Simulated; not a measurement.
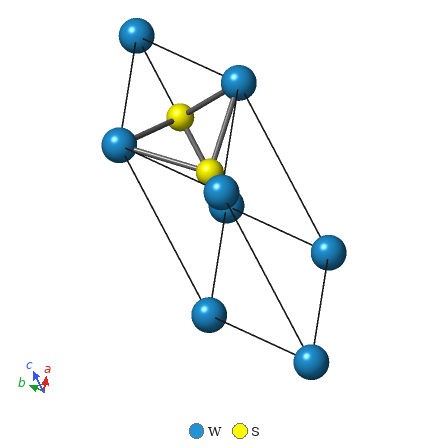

System: WS₂, space group R3m (No. 160). The picture shows the cell.

The given structure:
```
CELL_PARAMETERS angstrom
1.57900 0.91164 6.16333
-1.57900 0.91164 6.16333
0.00000 -1.82327 6.16333
ATOMIC_POSITIONS crystal
W 0.00000 0.00000 0.00000
S 0.58100 0.58100 0.58100
S 0.75030 0.75030 0.75030
```

Calculation: Born effective charges by linear response at the zone centre, in units of the proton charge, Cartesian axes of the given cell; plane-wave DFT, no spin polarisation. Level: LDA. Hubbard U: W d 3 eV.

k mesh 10×10×10; occupations fixed; potentials built-in PAW small core; wave cutoff 420 eV; density cutoff 1680 eV; program settings xc grid level 2, xc grid task field_response.

Predict the mean Born effective charge of each atom. The cases: W; S 1; S 2.

The largest in size is that of W, −0.62 e, and the charges add up to 0.00 e. W is the most anisotropic: its diagonal components run from −0.69 to −0.47 e. The Born charge xx, in e, is −0.695 for W, 0.349 for S 1 and 0.346 for S 2. The Born charge zz, in e, is −0.473 for W, 0.185 for S 1 and 0.289 for S 2.

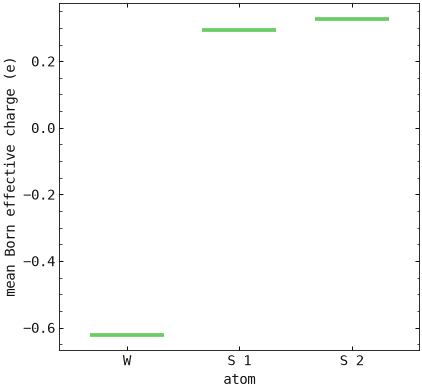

Limits of the calculation: spin-orbit coupling left out, heavy elements.

The run behind this (3 atoms in its input) took 2.7 min of wall time on 2 threads of AMD EPYC 7R43 (Zen 3). Command: `dft run input.yaml --threads 2 --pin off --max-ram 5120MiB --backend cpu --events-out ev --progress --plain --runs-dir out`. The host was shared with other jobs. The program was a development build.
